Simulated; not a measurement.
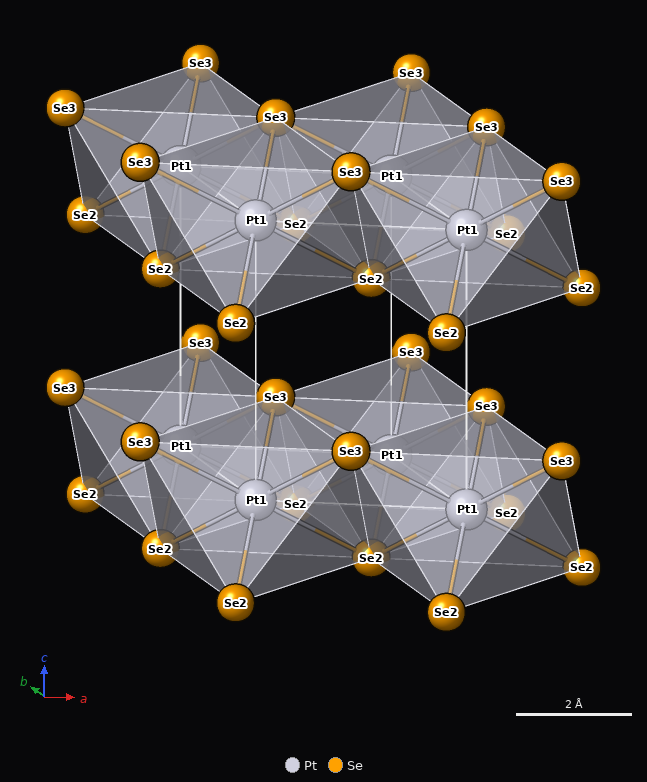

The structure (polyhedral view of the cell of the calculation, seen slightly off an axis; polyhedra are completed across the faces of the cell; atoms are numbered from 1 in the order of the input).

# What a change does: single-point calculation on PtSe2

System: PtSe2 (3 atoms in the cell).
Method of the first run: Kohn-Sham DFT of a periodic cell, PBE, all-electron LAPW, scalar-relativistic, no spin polarisation.

The structure derives from an entry of the Crystallography Open Database. Text and figures count atoms from 1; the logs count them from 0 in places.

## Input, the first run
```yaml
crystal:
  lattice:
    - [3.724, 0.0, 0.0]
    - [-1.862, 3.2250786037, 0.0]
    - [0.0, 0.0, 5.062]
  atoms:
    - { symbol: Pt, position: [0.0, 0.0, 0.0] }
    - { symbol: Se, position: [0.6666666667, 0.3333333333, 0.75] }
    - { symbol: Se, position: [0.3333333333, 0.6666666667, 0.25] }
kpoints:
  mp_grid: { grid: [3, 3, 2] }
scf:
  occupations: { method: fermi_dirac, width: 0.02 }
hamiltonian:
  xc: pbe
  pseudopotentials: { kind: all_electron, lapw: { basis_error: 0.002 } }
output:
  forces: true
  stress: true
  eigenvalues: true
```

Launched with:
```bash
dft run input.yaml --threads 2 --pin off --max-ram 6144MiB --backend cpu --events-out ev --progress --plain --runs-dir out
```

Hardware: 2 threads of Arm Neoverse V2, 256 GiB of memory available, shared host.

## Output, shortened to warnings, some set-up lines, iterations and results (the first run)
```
Basis set: ecut = 292.47390500971596 eV, 687 PW (Γ), exchange–correlation at level 2
Symmetry: 12 space group operations
k-points: 6 of 18
Initial density: superposition of atomic densities (chi_scale 0.1, normalization cell, long waves kept (reshape's long-wave potential 0.02 eV rms))
[...]
SCF iter   1: F=—  HF=-633210.527740 eV  |F-HF|=—  |Δ(HF+E_count)|=         —  Δρ=4.18e-2  dr2=1.48e0  ethr=1.64e-3  ⟨swp⟩=2.0  Hψ=2006  notcnv=0
SCF iter   2: F=—  HF=-633210.341181 eV  |F-HF|=—  |Δ(HF+E_count)|=   1.87e-1  Δρ=2.77e-2  dr2=1.13e0  ethr=1.64e-3  ⟨swp⟩=3.0  Hψ=1020  notcnv=0
SCF iter   3: F=—  HF=-633209.820001 eV  |F-HF|=—  |Δ(HF+E_count)|=   5.21e-1  Δρ=6.62e-3  dr2=2.91e-2  ethr=3.24e-5  ⟨swp⟩=2.0  Hψ=1661  notcnv=0
SCF iter   4: F=—  HF=-633209.822968 eV  |F-HF|=—  |Δ(HF+E_count)|=         —  Δρ=1.36e-3  dr2=1.34e-3  ethr=3.24e-5  ⟨swp⟩=2.2  Hψ=998  notcnv=0
SCF iter   5: F=—  HF=-633209.818128 eV  |F-HF|=—  |Δ(HF+E_count)|=   4.84e-3  Δρ=7.55e-4  dr2=2.65e-4  ethr=1.49e-6  ⟨swp⟩=2.2  Hψ=945  notcnv=0
SCF iter   6: F=—  HF=-633209.818403 eV  |F-HF|=—  |Δ(HF+E_count)|=   2.74e-4  Δρ=2.23e-4  dr2=3.31e-5  ethr=2.95e-7  ⟨swp⟩=3.0  Hψ=1000  notcnv=0
SCF iter   7: F=—  HF=-633209.818426 eV  |F-HF|=—  |Δ(HF+E_count)|=   2.36e-5  Δρ=9.96e-5  dr2=1.41e-5  ethr=3.68e-8  ⟨swp⟩=3.0  Hψ=976  notcnv=0
SCF iter   8: F=—  HF=-633209.818426 eV  |F-HF|=—  |Δ(HF+E_count)|=   4.84e-7  Δρ=2.98e-5  dr2=7.73e-7  ethr=1.57e-8  ⟨swp⟩=2.5  Hψ=948  notcnv=0
SCF iter   9: F=-633209.818426 eV  HF=-633209.818426 eV  |F-HF|=8.96e-9  |Δ(HF+E_count)|=   2.58e-7  Δρ=5.82e-6  dr2=2.45e-8  ethr=8.59e-10  ⟨swp⟩=3.0  Hψ=975  notcnv=0
SCF 1 converged in 9 iterations: F = -633209.818426 eV  dr2 = 2.45e-8
SCF converged after 9 iterations
Free energy (F): -633209.818426 eV
Harris-Foulkes:  -633209.818426 eV  (|F-HF|=8.96e-9)
Internal energy: -633209.813427 eV  (E = F + TS)
E sigma→0 (E₀):  -633209.815927 eV
Entropy (-TS):   -0.004999 eV (-1.666 meV/atom)
Fermi energy:    15.170129 eV
--- Per-component energies (eV) ---
  E_band       = -6871.980917
  E_kinetic    = 704283.572681
  E_xc         = -14486.241215
  E_electrostatic = -1323007.144893  (all electrons and nuclei)
  E_smearing   = -0.004999  (= −TS)
  E_closure    = 0.000000  (closes the sum)
  E_atoms      = -633195.561846  (free atoms, spherical and without spin; not in F)
  Σ components = -633209.818426   (vs F -633209.818426, Δ=0.00e0)
  Basis errors (estimates in eV, not in F): energy 8.5e-4 per atom: plane waves 7.7e-4 (4.5e-4 summed), levels above the bands 9.1e-216, relativity 4.4e-8, radial functions 7.9e-5, core shells 7.6e-7; eigenvalues (radial functions only) 2.6e-6; not estimated: angular momenta, meshes, grids; target …
--- Forces (eV/Å), atoms counted from 1 ---
  atom   1  Pt     0.00000000    -0.00000000     0.00000000
  atom   2  Se     0.00000000     0.00000000    -0.47228012
  atom   3  Se    -0.00000000    -0.00000000     0.47228012
  max |Σ_I F_I| component: 5.55e-17 eV/Å
--- Stress (GPa, compression-positive) ---
        7.634915       0.000000      -0.000000
        0.000000       7.634915       0.000000
       -0.000000       0.000000       6.030545
  P = ⅓ Tr σ = 7.1001 GPa (71.001 kbar)
```

For the second run the input was changed thus:
```diff
-  mp_grid: { grid: [3, 3, 2] }
+  mp_grid: { grid: [6, 6, 4] }
-  occupations: { method: fermi_dirac, width: 0.02 }
+  occupations: { method: fermi_dirac, width: 0.03 }
```

Predict how the results change.

The energy of the second run (smearing taken to zero) is 27.1 meV per atom higher, the joint effect of these numerical settings. The pressure goes from 7.10 to 7.36 GPa. The largest force goes from 0.472 to 0.560 eV/Å. The number of SCF iterations is the same. The irreducible k-points go from 6 to 24. On the same kind of shared host the second run took about 2.3 times as long.

## Output, shortened to warnings, some set-up lines, iterations and results (the second run)
```
Basis set: ecut = 292.47390500971596 eV, 687 PW (Γ), exchange–correlation at level 2
Symmetry: 12 space group operations
k-points: 24 of 144
Initial density: superposition of atomic densities (chi_scale 0.1, normalization cell, long waves kept (reshape's long-wave potential 0.02 eV rms))
[...]
SCF iter   1: F=—  HF=-633210.461661 eV  |F-HF|=—  |Δ(HF+E_count)|=         —  Δρ=4.15e-2  dr2=1.48e0  ethr=1.65e-3  ⟨swp⟩=2.0  Hψ=8000  notcnv=0
SCF iter   2: F=—  HF=-633210.246061 eV  |F-HF|=—  |Δ(HF+E_count)|=   2.16e-1  Δρ=2.78e-2  dr2=1.12e0  ethr=1.65e-3  ⟨swp⟩=3.0  Hψ=4089  notcnv=0
SCF iter   3: F=—  HF=-633209.737235 eV  |F-HF|=—  |Δ(HF+E_count)|=   5.09e-1  Δρ=6.12e-3  dr2=1.51e-2  ethr=1.68e-5  ⟨swp⟩=2.0  Hψ=6609  notcnv=0
SCF iter   4: F=—  HF=-633209.740375 eV  |F-HF|=—  |Δ(HF+E_count)|=         —  Δρ=7.18e-4  dr2=4.18e-4  ethr=1.68e-5  ⟨swp⟩=2.0  Hψ=3902  notcnv=0
SCF iter   5: F=—  HF=-633209.736248 eV  |F-HF|=—  |Δ(HF+E_count)|=   4.13e-3  Δρ=3.77e-4  dr2=9.63e-5  ethr=4.65e-7  ⟨swp⟩=2.1  Hψ=3776  notcnv=0
SCF iter   6: F=—  HF=-633209.736273 eV  |F-HF|=—  |Δ(HF+E_count)|=   2.50e-5  Δρ=1.33e-4  dr2=1.16e-5  ethr=1.07e-7  ⟨swp⟩=3.0  Hψ=3861  notcnv=0
SCF iter   7: F=—  HF=-633209.736266 eV  |F-HF|=—  |Δ(HF+E_count)|=   7.03e-6  Δρ=4.47e-5  dr2=2.90e-6  ethr=1.29e-8  ⟨swp⟩=2.0  Hψ=3771  notcnv=0
SCF iter   8: F=—  HF=-633209.736266 eV  |F-HF|=—  |Δ(HF+E_count)|=   4.42e-7  Δρ=1.36e-5  dr2=1.43e-7  ethr=3.23e-9  ⟨swp⟩=2.7  Hψ=3792  notcnv=0
SCF iter   9: F=-633209.736266 eV  HF=-633209.736266 eV  |F-HF|=2.15e-8  |Δ(HF+E_count)|=   4.23e-8  Δρ=4.49e-6  dr2=1.72e-8  ethr=1.58e-10  ⟨swp⟩=3.0  Hψ=3852  notcnv=0
SCF 1 converged in 9 iterations: F = -633209.736266 eV  dr2 = 1.72e-8
SCF converged after 9 iterations
Free energy (F): -633209.736266 eV
Harris-Foulkes:  -633209.736266 eV  (|F-HF|=2.15e-8)
Internal energy: -633209.732869 eV  (E = F + TS)
E sigma→0 (E₀):  -633209.734567 eV
Entropy (-TS):   -0.003397 eV (-1.132 meV/atom)
Fermi energy:    15.163596 eV
--- Per-component energies (eV) ---
  E_band       = -6872.506485
  E_kinetic    = 704283.806701
  E_xc         = -14486.270041
  E_electrostatic = -1323007.269529  (all electrons and nuclei)
  E_smearing   = -0.003397  (= −TS)
  E_closure    = 0.000000  (closes the sum)
  E_atoms      = -633195.561846  (free atoms, spherical and without spin; not in F)
  Σ components = -633209.736266   (vs F -633209.736266, Δ=0.00e0)
  Basis errors (estimates in eV, not in F): energy 8.4e-4 per atom: plane waves 7.6e-4 (4.4e-4 summed), levels above the bands 2.9e-145, relativity 4.4e-8, radial functions 8.5e-5, core shells 7.6e-7; eigenvalues (radial functions only) 2.5e-6; not estimated: angular momenta, meshes, grids; target …
--- Forces (eV/Å), atoms counted from 1 ---
  atom   1  Pt     0.00000000     0.00000000     0.00000000
  atom   2  Se     0.00000000    -0.00000000    -0.55953663
  atom   3  Se    -0.00000000     0.00000000     0.55953663
  max |Σ_I F_I| component: 2.31e-18 eV/Å
--- Stress (GPa, compression-positive) ---
        7.966319      -0.000000      -0.000000
       -0.000000       7.966319       0.000000
       -0.000000       0.000000       6.136593
  P = ⅓ Tr σ = 7.3564 GPa (73.564 kbar)
```

## The two runs side by side

```tsv
quantity	the first run	the second run
outcome	converged	converged
free energy per atom (eV)	−211069.9395	−211069.9121
energy per atom, smearing taken to zero (eV)	−211069.9386	−211069.9115
gap on the mesh (eV)	0.00	0.00
pressure (GPa)	7.10	7.36
largest force (eV/Å)	0.472	0.560
SCF iterations	9	9
irreducible k-points	6	24
plane waves at Γ	687	687
wall time (shared host)	4.1 s	9.4 s
```

For both runs: Spin–orbit coupling is left out, which matters for Pt. For the first run: The k-point mesh may be coarse for a cell of this size, so the results may not be converged. For the second run: The cell is under a pressure of 7.4 GPa at this level, so it is not at its volume of zero pressure.
